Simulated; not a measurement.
# Ti2O: 6 runs along one coordinate

System: Ti2O (3 atoms in the cell).
Method: DFT r2SCAN+U, scalar-relativistic, plane waves, PAW, Ueff = 4 eV on Ti d, no spin polarisation.

The 6 runs differ only in the geometry, by a shift of atoms along one path in a fixed cell. The shift s is measured from run 4: O3 moves along the Cartesian direction (1.00, 0.00, 0.00), and Ti1 and Ti2 with it in fixed proportion. The structure derives from an entry of the Crystallography Open Database.

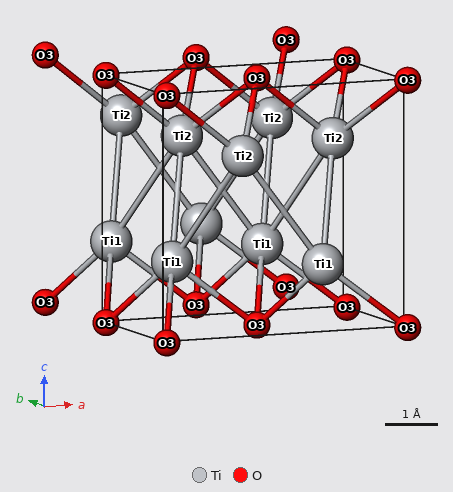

Figure 1. The structure of run 4 (ball-and-stick view of the cell 2 times as large as that of the calculation, set on its symmetry axes, repeated 1 × 2 × 1, seen slightly off an axis; atoms are numbered from 1 in the order of the input). An atom can appear more than once, as a periodic image.

### Input of run 4
```yaml
crystal:
  lattice:
    - [2.9688146624, 0.0, 0.0]
    - [-1.4844073312, 2.5710689168, 0.0]
    - [0.0, 0.0, 4.8887404327]
  atoms:
    - { symbol: Ti, position: [0.6561119928, 0.3333333333, 0.2707615662] }
    - { symbol: Ti, position: [0.3227786595, 0.6666666667, 0.7292384338] }
    - { symbol: O, position: [0.0631565191, 0.0, 0.0] }
basis:
  ecutwfc: 500
kpoints:
  mp_grid: { grid: [18, 18, 10] }
hamiltonian:
  xc: r2scan
  hubbard: { sites: [{ species: Ti, l: d, u_eff: 4.0 }] }
scf:
  occupations: { method: gaussian, width: 0.15 }
output:
  forces: true
  stress: true
  eigenvalues: true
```

Command:
```bash
dft run input.yaml --threads 2 --pin off --max-ram 5120MiB --backend cpu --events-out ev --progress --plain --runs-dir out
```

Lattice vectors (Å) and fractional positions of run 4:
```
   2.968815    0.000000    0.000000
  -1.484407    2.571069    0.000000
   0.000000    0.000000    4.888740
Ti  0.656112  0.333333  0.270762
Ti  0.322779  0.666667  0.729238
O   0.063157  0.000000  0.000000
```

Run 3 differs from it as follows:
```diff
-    - { symbol: Ti, position: [0.6561119928, 0.3333333333, 0.2707615662] }
-    - { symbol: Ti, position: [0.3227786595, 0.6666666667, 0.7292384338] }
-    - { symbol: O, position: [0.0631565191, 0.0, 0.0] }
+    - { symbol: Ti, position: [0.6624447971, 0.3333333333, 0.2707615662] }
+    - { symbol: Ti, position: [0.3291114638, 0.6666666667, 0.7292384338] }
+    - { symbol: O, position: [0.0252626076, 0.0, 0.0] }
```

### Results, with one run withheld

```tsv
run	shift s of O3 (Å)	free energy per atom, from the lowest run given (meV)	pressure (GPa)	force along the path (eV/Å)
1	−0.4875	105.40	10.79	2.921
2	−0.3375	0.00	3.70	1.303
3	−0.1125	?	?	?
4	0.0000	18.70	5.30	−1.695
5	0.0375	42.46	6.98	−2.107
6	0.0750	71.38	8.80	−2.519
```

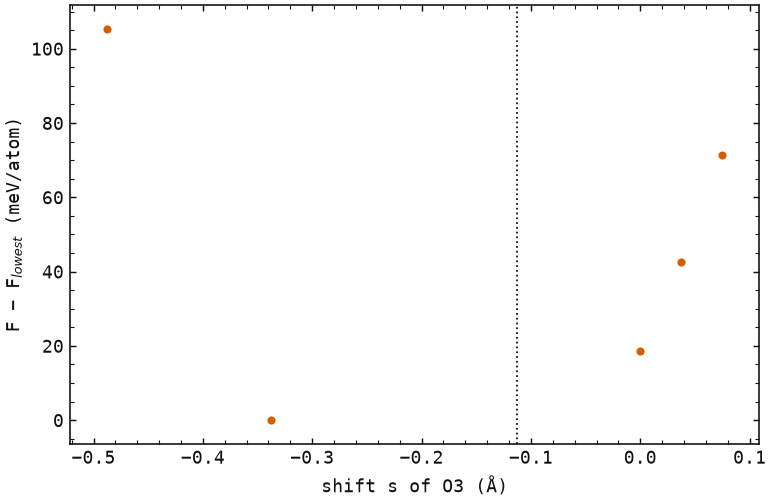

Figure 2. Free energy per atom of the runs given; the dotted line marks run 3.

Estimate the energy of run 3 from the others.

A cubic polynomial in the coordinate, fitted to the 5 runs given, misses them by at most 0.24 meV per atom. With x = s + 0.1425, it reads F = −32.742 + 136.26 x + 1565.9 x² + 30.035 x³ (meV per atom). At run 3 it gives −27.24 meV per atom, and the run itself gives −24.32. The slope of the fit gives a force −dF/ds of −0.691 eV/Å along the path (summed over the atoms that move), and the printed forces give −0.663 eV/Å. The fit has its minimum at s = −0.1861 Å.

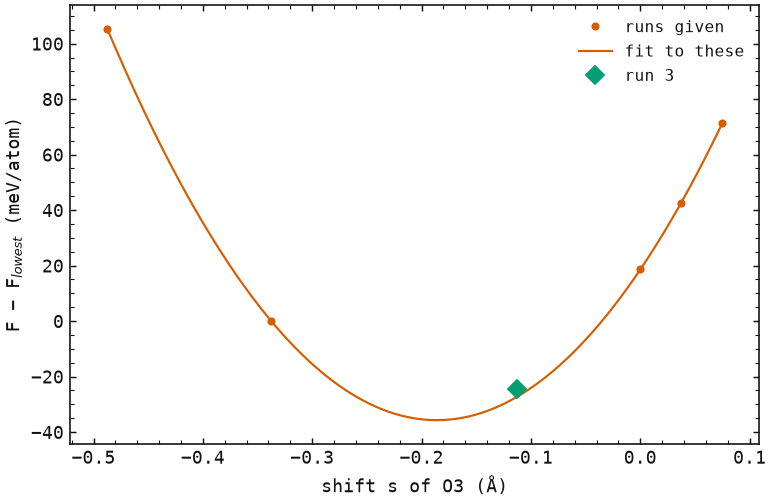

Figure 3. The fit and the withheld run.

### Output, shortened to warnings, some set-up lines, iterations and results (run 3)
```
Basis set: ecut = 500 eV, 965 PW (Γ), exchange–correlation on 96×96×144 points (64 copies of the dense FFT grid, shifted against one another)
Symmetry: 2 space group operations
k-points: 866 of 3240 (time reversal used)
Initial density: superposition of atomic densities (chi_scale 0.1, normalization cell, long waves of neutral atoms under a Hubbard term (reshape's long-wave potential 0.16 eV rms, cloud 2.26 Å wide))
[...]
SCF iter   1: F=—  HF=-5574.941199 eV  |F-HF|=—  |Δ(HF+E_count)|=         —  Δρ=1.22e-1  dr2=1.24e1  dr2_τ=9.63e-2  ethr=3.10e-3  ⟨swp⟩=4.3  Hψ=62652  notcnv=0
SCF iter   2: F=—  HF=-5573.313866 eV  |F-HF|=—  |Δ(HF+E_count)|=    1.63e0  Δρ=5.03e-2  dr2=3.66e0  dr2_τ=1.21e-1  ethr=3.10e-3  ⟨swp⟩=2.2  Hψ=33101  notcnv=0
SCF iter   3: F=—  HF=-5572.945221 eV  |F-HF|=—  |Δ(HF+E_count)|=   3.69e-1  Δρ=3.03e-2  dr2=1.44e0  dr2_τ=4.54e-2  ethr=3.10e-3  ⟨swp⟩=2.1  Hψ=32860  notcnv=0
SCF iter   4: F=—  HF=-5572.665981 eV  |F-HF|=—  |Δ(HF+E_count)|=   2.79e-1  Δρ=9.55e-3  dr2=7.86e-2  dr2_τ=4.26e-3  ethr=3.10e-3  ⟨swp⟩=2.6  Hψ=25754  notcnv=0
SCF iter   5: F=—  HF=-5572.666579 eV  |F-HF|=—  |Δ(HF+E_count)|=   5.98e-4  Δρ=4.20e-3  dr2=4.44e-3  dr2_τ=5.34e-4  ethr=2.62e-4  ⟨swp⟩=2.1  Hψ=28045  notcnv=0
[... 5 lines ...]
SCF iter  11: F=—  HF=-5572.673408 eV  |F-HF|=—  |Δ(HF+E_count)|=   5.98e-5  Δρ=1.45e-4  dr2=5.41e-6  dr2_τ=2.48e-7  ethr=5.74e-8  ⟨swp⟩=2.4  Hψ=30132  notcnv=0
SCF iter  12: F=—  HF=-5572.673424 eV  |F-HF|=—  |Δ(HF+E_count)|=   1.57e-5  Δρ=4.89e-5  dr2=5.33e-7  dr2_τ=6.75e-8  ethr=1.80e-8  ⟨swp⟩=2.5  Hψ=30393  notcnv=0
SCF iter  13: F=—  HF=-5572.673425 eV  |F-HF|=—  |Δ(HF+E_count)|=   7.70e-7  Δρ=2.92e-5  dr2=1.79e-7  dr2_τ=2.27e-8  ethr=1.78e-9  ⟨swp⟩=2.2  Hψ=29970  notcnv=0
SCF iter  14: F=-5572.673425 eV  HF=-5572.673425 eV  |F-HF|=2.77e-8  |Δ(HF+E_count)|=   2.16e-7  Δρ=1.40e-5  dr2=3.35e-8  dr2_τ=4.63e-9  ethr=3.33e-10  ⟨swp⟩=8.8  Hψ=78827  …
SCF 1 converged in 14 iterations: F = -5572.673425 eV  dr2 = 3.35e-8
SCF converged after 14 iterations
Free energy (F): -5572.673425 eV
Harris-Foulkes:  -5572.673425 eV  (|F-HF|=2.77e-8)
Internal energy: -5572.659048 eV  (E = F + TS)
E sigma→0 (E₀):  -5572.666237 eV
Entropy (-TS):   -0.014377 eV (-4.792 meV/atom)
Fermi energy:    15.612900 eV
--- Per-component energies (eV) ---
  E_band       = -302.144068
  E_kinetic    = 722.625641
  E_local      = -1770.829804  (includes V_loc(G=0)·N_el)
  E_nonlocal   = 59.671257
  E_hartree    = 712.625462
  E_xc         = -261.151173
  E_vxc        = -373.420744  (∫ρ·V_xc dr)
  E_hubbard    = 7.813929  (on-site DFT+U / exact-exchange correction)
  E_vhub       = 4.607233  (the Hubbard potential's part of the band-sum identity)
  E_paw        = -2272.144685  (= ΣΔE_a)
  E_vpaw       = -394.793529  (= ΣTr[D̂ρ^β])
  E_aug_tail   = 0.001247  (compensation charges beyond the density's cutoff)
  E_vtau       = 24.745242  (kinetic-family band-sum trace: ∫τ·v_τ [+ j·A + Jᵃ·Aᵃ] dr)
  E_ewald      = -2770.732069
  E_core_change = -0.538855  (= ΣΔE_core)
  E_smearing   = -0.014377  (= −TS)
  E_closure    = 0.000000  (closes the sum)
  Σ components = -5572.673425   (vs F -5572.673425, Δ=0.00e0)
--- Forces (eV/Å), atoms counted from 1 ---
  atom   1  Ti     0.28391622     0.01733640     0.02518159
  atom   2  Ti     0.28391622    -0.01733640    -0.02518159
  atom   3  O     -0.56797461     0.00000000     0.00000000
  max |Σ_I F_I| component: 1.42e-4 eV/Å
--- Stress (GPa, compression-positive) ---
        1.281785       0.000000       0.000000
        0.000000       0.181938       0.136481
        0.000000       0.136483       1.141267
  P = ⅓ Tr σ = 0.8683 GPa (8.683 kbar)
Occupation matrices written to [file]
```

Run times: 6 timed runs behind this (r2SCAN+U single point; inputs of 3 atoms) needed 49 to 60 s of wall time each (median 54 s), on 2 threads of Intel Xeon 6975P-C (Granite Rapids). The hosts were shared, and the program was a development build.
